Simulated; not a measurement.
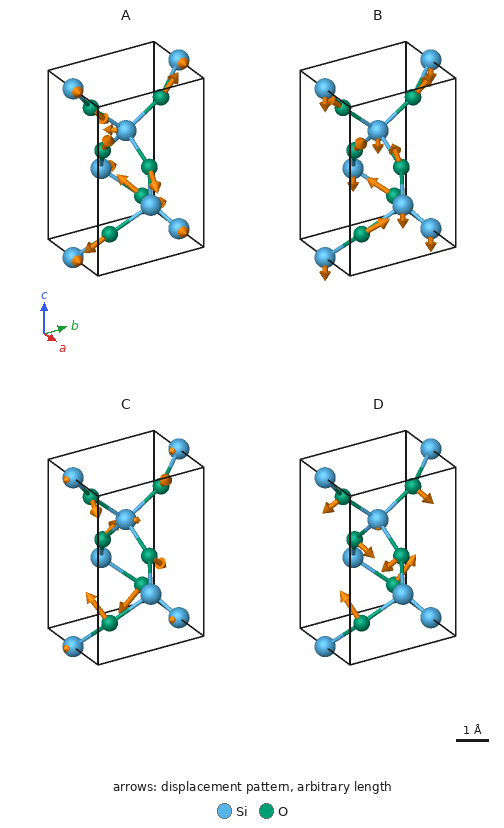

Modes of crystalline SiO$_{2}$, space group P6₄22 (No. 181), at the zone centre (one member of each degenerate set). The orange arrows are the displacements of the atoms (eigenvector over the root of the mass), of arbitrary overall length and sign. Style: ball-and-stick. Shown: the cell of the calculation, slightly off an axis.

All numbers below come from DFT r2SCAN, scalar-relativistic, plane waves, PAW.

Frequencies are those without the non-analytic (LO–TO) term.

Give the symmetry species and the selection rules of each.

A is B₁, silent by symmetry (neither infrared- nor Raman-active) (1125 cm⁻¹). B is A₂, infrared-active by symmetry (1105 cm⁻¹). C is E₁, infrared- and Raman-active by symmetry (74 cm⁻¹). D is E₂, Raman-active by symmetry (395 cm⁻¹).

A run of the r2SCAN phonon calculation behind this took 67 s (wall time) on 2 threads of Intel Xeon 6975P-C (Granite Rapids), with a peak memory of 1.1 GiB. The host was shared with other jobs. The program was a development build.
